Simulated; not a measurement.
Consider this structure.

```
CELL_PARAMETERS angstrom
3.20239 0.00000 0.00000
-1.60120 2.77335 0.00000
0.00000 0.00000 5.23197
ATOMIC_POSITIONS crystal
Co 0.33333 0.66667 0.00330
Co 0.66667 0.33333 0.50330
O 0.33333 0.66667 0.37170
O 0.66667 0.33333 0.87170
```

Question: What does this file describe?

Answer: Chemical formula CoO. Space group: P6_3mc (No. 186). Lattice: primitive hexagonal. In terms of structure types, this is wurtzite. With Z = 2, the cell contains 2 Co, 2 O. The polyhedra are CoO4 tetrahedra; they share corners. Co bonds to four O in a tetrahedral arrangement at 1.93 to 1.97 Å. Each O atom is coordinated by four Co in a tetrahedral arrangement at 1.93 to 1.97 Å. The bonds build a three-dimensional framework.

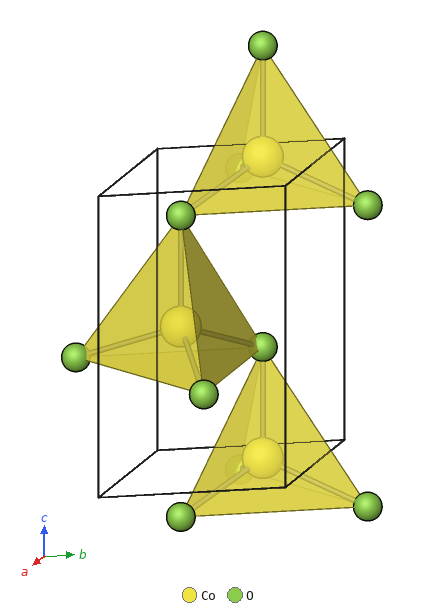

Crystal structure, polyhedral style, seen slightly off an axis. The lines enclose the conventional unit cell; boundary atoms appear with their images. Some neighbours outside the box are added. Colours: cobalt yellow, oxygen green.

The structure comes from a structure listed in the Materials Project. Earlier steps of the study may have refined or changed the cell and positions. An electronic-structure calculation with the program was run on it.

Cost: the r2SCAN single point behind this (4 atoms in its input) took 4.1 min on one thread of Intel Xeon at 2.5 GHz (Skylake/Cascade Lake), with a peak memory of 0.64 GiB. The command was `dft run input.yaml --threads 1 --pin off --max-ram 2560MiB --backend cpu --events-out ev --progress --plain --runs-dir out`. The host was shared, and the program was a development build.
